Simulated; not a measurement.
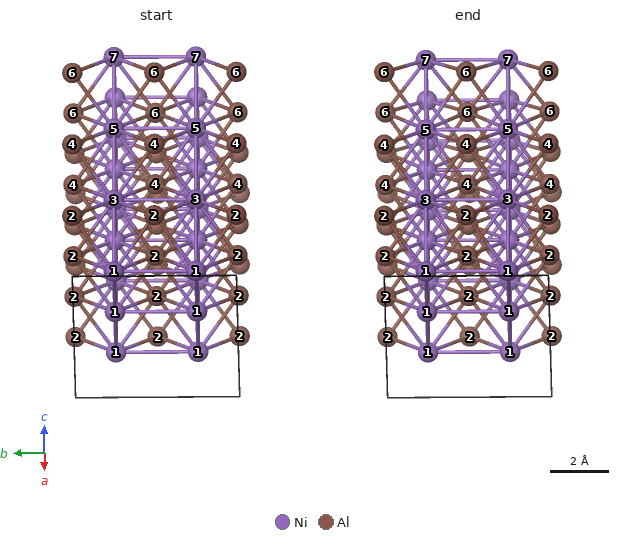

The structure of a slab of composition Al$_{3}$Ni$_{4}$ (cut from the Pm-3m phase) before (left) and after (right) a constrained relaxation, at one scale.

A ball-and-stick model of the 3 × 2 repeat of the cell, outlined in the plane, without the vacuum, seen from a free direction.

Case: clean slab, lower half held. The slab is the (1 0 0) face of AlNi. 3 atoms are held fixed.

Computed with an electronic-structure code, DFT PBEsol, scalar-relativistic, plane waves, PAW. (plane-wave cutoff 420 eV; k-point mesh 10 × 10 × 1; occupations gaussian; smearing width 0.1 eV; no spin polarisation; dipole correction; atoms relaxed in a fixed cell; force threshold 0.03 eV/Å; at most 70 steps)

Question: Summarise the run.

Answer: After 3 geometry steps the energy has fallen by 69.1 meV per cell of the calculation. The largest force component left free by the constraints goes from 0.98 to 0.0081 eV/Å. Ni7 moves most: 0.12 Å along the normal (−c). By element the largest moves are Ni 0.12 Å, Al 0.04 Å. The cell stays as it was. Among the contacts that change: Al6–Ni7 2.479 → 2.394 Å, Ni5–Ni7 2.862 → 2.790 Å, Ni5–Al6 2.479 → 2.526 Å, Ni3–Ni5 2.862 → 2.818 Å.

Limits of the set-up: an element that often carries a moment was run without spin polarisation.

A run of the PBEsol relaxation behind this (7 atoms in its input) took 57 s on 2 threads of Intel Xeon Platinum 8488C (Sapphire Rapids), with a peak memory of 0.54 GiB. The command was `dft run input.yaml --threads 2 --pin off --max-ram 5120MiB --backend cpu --events-out ev --progress --plain --runs-dir out`. The host was shared with other jobs. The program was a development build.
